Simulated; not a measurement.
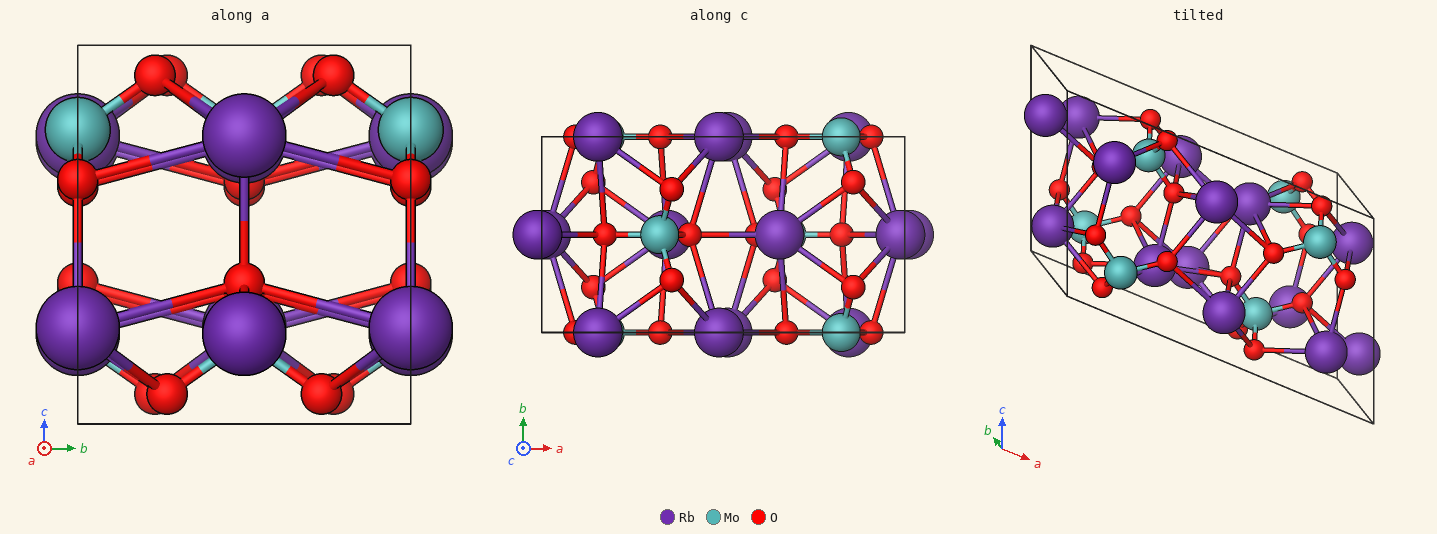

Crystal structure, ball-and-stick style, seen along the a axis, along the c axis and slightly off an axis. Thin lines show the conventional unit cell, with boundary atoms drawn in all their periodic places.

Cell parameters: a = 12.83 Å, b = 6.22 Å, c = 7.86 Å, α = 90.00°, β = 115.87°, γ = 90.00°.

Determine the stoichiometry.

Answer. Rb2MoO4. The cell holds 8 Rb, 4 Mo, 16 O, counting shared atoms by their share.

State the lattice type.

Answer. Base-centred monoclinic.

What lies around Mo?

Answer. Four O in a tetrahedral arrangement at about 1.8 Å.

Give the coordination environment of O.

Answer. Each O has four Rb and one Mo (about 2.8 to 3.3 Å to Rb, 1.8 Å to Mo).

Describe the connectivity.

Answer. With all bonds counted the structure is a three-dimensional framework. Leaving out the bonds to Rb, what remains is separate MoO4 groups.

Provenance: a structure listed in the Materials Project. Earlier steps of the study may have refined or changed the cell and positions. It was run through an electronic-structure code as a DFT input.

Timing: the run behind this (14 atoms in its input) took 25 s (wall time) on one thread of AMD EPYC 9R14 (Zen 4), with a peak memory of 0.83 GiB. Launch command: `dft run input.yaml --threads 1 --pin off --max-ram 3072MiB --backend cpu --events-out ev --progress --plain --runs-dir out`. The host was shared with other jobs. The program was a development build.
